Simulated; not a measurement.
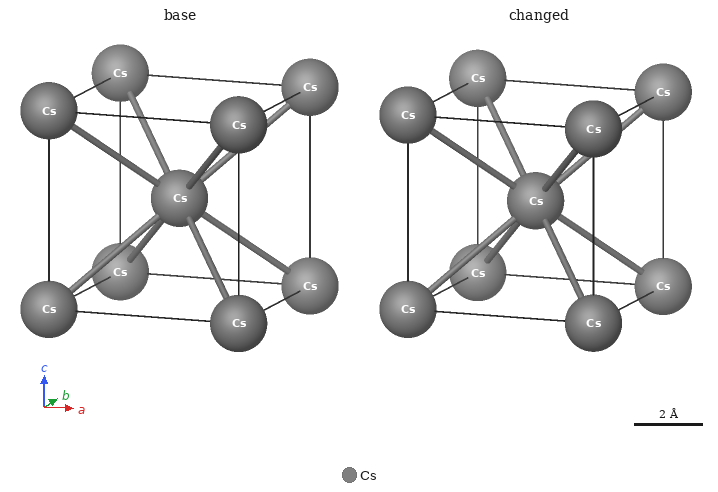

Left: a symmetric starting cell of Cs. Right: the same structure after one change, at the same scale. A ball-and-stick model of the conventional cell (2 times the calculation's cell), seen slightly off an axis. Lengths and directions refer to the drawn axes.

The calculation used an electronic-structure code, DFT PBEsol, scalar-relativistic, plane waves, PAW. (plane-wave cutoff 420 eV; k-point mesh 10 × 10 × 10; occupations gaussian; smearing width 0.1 eV; no spin polarisation)

### What distinguishes the right structure from the left one?

All lengths are scaled by −2.2 % (volume −6.5 %), the atoms keeping their fractional coordinates. No relaxation follows. The starting cell wasn't computed here and needn't be at equilibrium, so the pressure needn't be due to the change alone.

### And its effect?

The pressure is 0.1 GPa (not all of it need come from the change, since the unchanged cell can be under pressure at this level too). All forces vanish by symmetry. Some distances before and after: Cs–Cs 5.235 → 5.120 Å. The space group stays Im-3m (No. 229).

Timing: the PBEsol single point behind this took 3.8 s of wall time on one thread (processor not recorded). The program was a development build.
